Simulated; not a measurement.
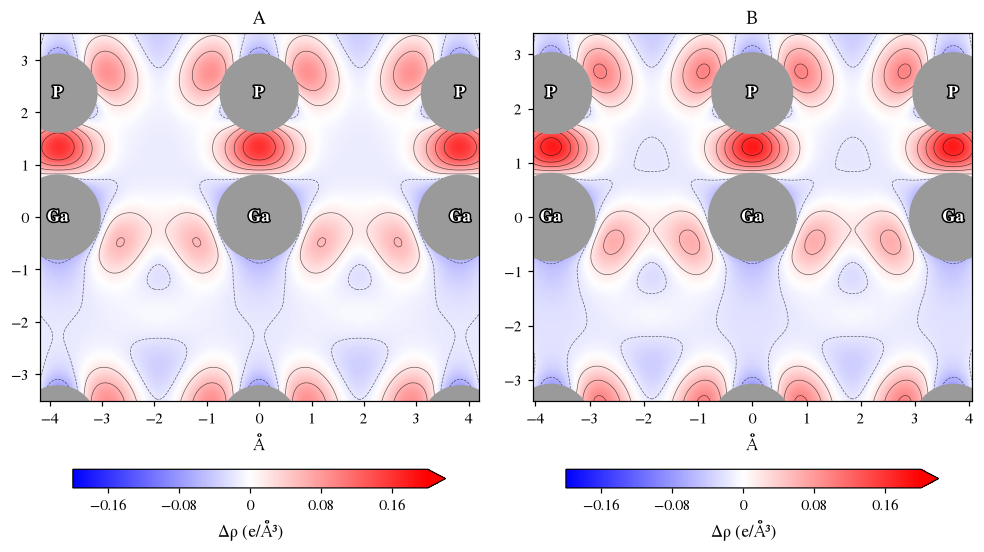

GaP: deformation density on the (100) plane of the conventional cell at two volumes, with the same fractional coordinates and one colour scale. Grey discs cover the cores. Panel B has 90 % of the volume of panel A.

Space group P6_3mc. This isn't the usual form at ambient conditions. The cell comes from a database of computed structures, not from a measurement.

Computed with an electronic-structure code, DFT PBE, scalar-relativistic, plane waves, PAW.

**How do bonds, bonding charge and pressure respond to this change of volume?**

From A to B, Ga–P goes from 2.36 to 2.28 Å, and Δρ at its midpoint from +0.15 to +0.17 e/Å³.
- The pressure is 2 GPa in A and 14 GPa in B.
- Bader charges stay at Ga +0.85 and P −0.85 e.
- The rearranged charge is 0.26 e an atom in A and 0.26 e in B.

Run times: of two timed runs behind this (inputs of 4 atoms), the shorter took 38 s of wall time and the longer 42 s, on 2 threads of Intel Xeon Platinum 8259CL (Skylake/Cascade Lake). The hosts were shared with other jobs. The program was a development build.
